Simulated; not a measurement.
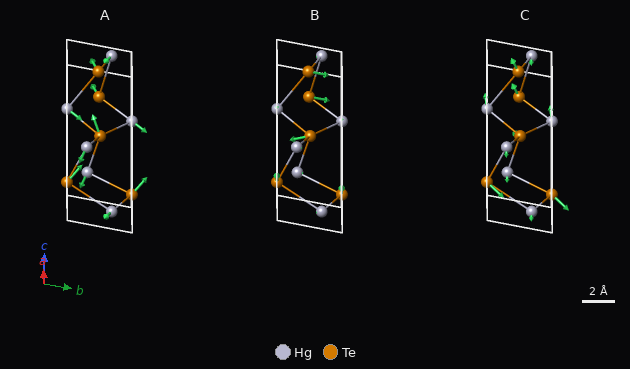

Modes of crystalline HgTe, space group P3₂21 (No. 154), at the zone centre (one member of each degenerate set). Displacements are drawn as green arrows; their common scale and sign are arbitrary. The picture is a ball-and-stick view of the cell of the calculation, seen from a free direction.

Level of theory: DFT r2SCAN, scalar-relativistic, plane waves, PAW.

Frequencies are those without the non-analytic (LO–TO) term.

Which are infrared-active and which Raman-active?

Answer. A is A₂, infrared-active by symmetry (176 cm⁻¹). B is A₁, Raman-active by symmetry (111 cm⁻¹). C is E, infrared- and Raman-active by symmetry (60 cm⁻¹).

Run time: the r2SCAN phonon run behind this needed 9.2 min on 2 threads of Arm Neoverse V1, with a peak memory of 1.8 GiB. The host was shared with other jobs. The program was a development build.
